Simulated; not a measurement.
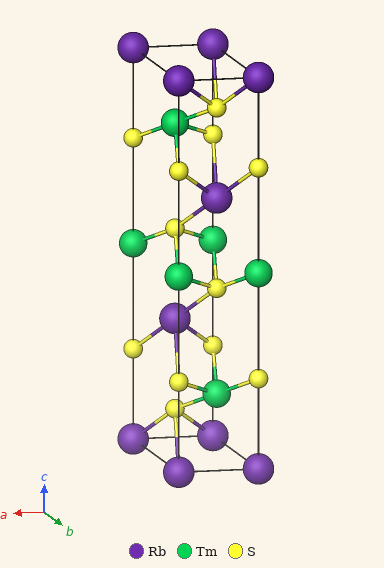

Shown here is a ball-and-stick view of the crystal, taken from a general direction. The edges of the conventional unit cell are marked.

Cell parameters: a = 4.020 Å, b = 4.020 Å, c = 22.838 Å, α = 90.00°, β = 90.00°, γ = 120.00°.

Contacts drawn as bonds: Rb–S up to 4.16 Å, S–Tm up to 3.45 Å (cut-off distances).

> What is the chemical formula?

RbTmS$_{2}$. The cell holds 3 Rb, 3 Tm, 6 S, counting shared atoms by their share.

> State the lattice type.

Rhombohedral (trigonal R) lattice; the crystal system is trigonal.

> Determine the space group.

R-3m (No. 166), with Rb on 3a, Tm on 3b and S on 6c.

> Is the bonded network molecular, chain-like, layered or three-dimensional?

With all bonds counted the structure is a three-dimensional framework. Leaving out the bonds to Rb, what remains is TmS2 layers parallel to (001).

Origin of the cell: a measured structure from the Crystallography Open Database. Earlier steps of the study may have refined or changed the cell and positions. It was set up as input for a calculation with the program.

The run behind this (4 atoms in its input) lasted 0.93 s of wall time on one thread (processor not recorded). The program was a development build.
